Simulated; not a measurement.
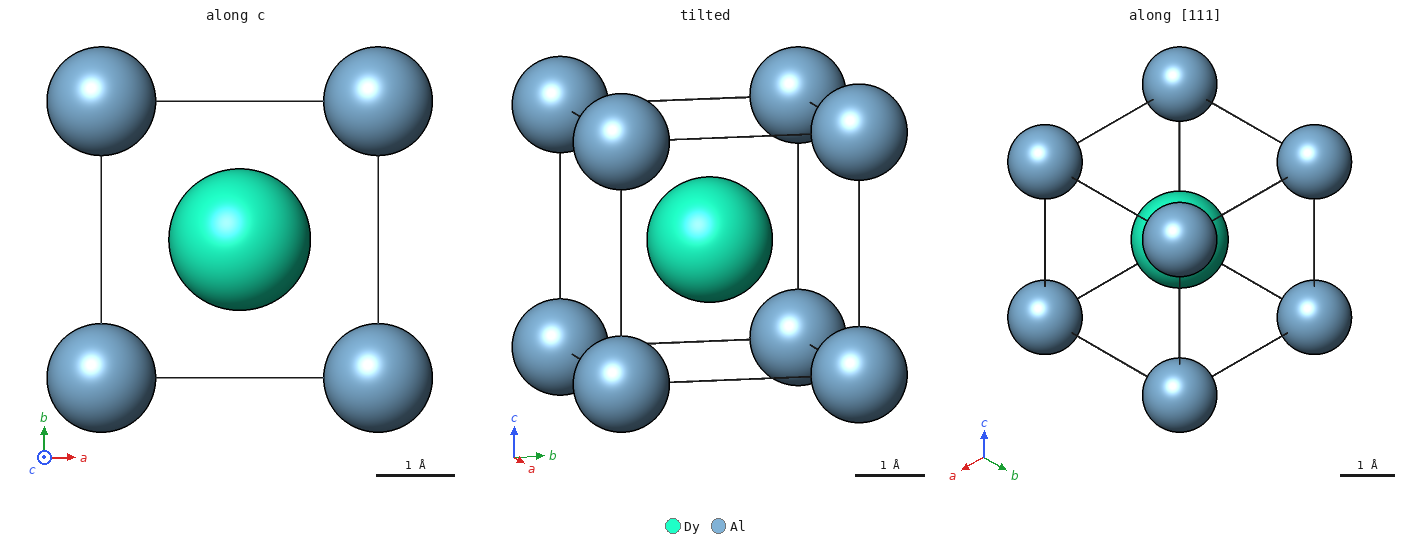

Drawn in the spheres-only manner and seen along the c axis, slightly off an axis and along [111]. Thin lines show the conventional unit cell, with boundary atoms drawn in all their periodic places.

Question: Find the formula by counting the atoms in the cell.

Answer: DyAl. The cell holds 1 Dy, 1 Al, counting shared atoms by their share.

Question: Which Bravais lattice does it have?

Answer: Primitive cubic.

Question: Space group?

Answer: Pm-3m (No. 221), with Dy on 1b and Al on 1a.

Question: Which prototype does it follow?

Answer: Caesium chloride (CsCl, B2) type.

The initial geometry was a structure listed in the Materials Project. Earlier steps of the study may have refined or changed the cell and positions. It went into a calculation with the program.

Time and hardware: the run behind this (2 atoms in its input) needed 4.1 min of wall time on one thread (processor not recorded). The program was a development build.
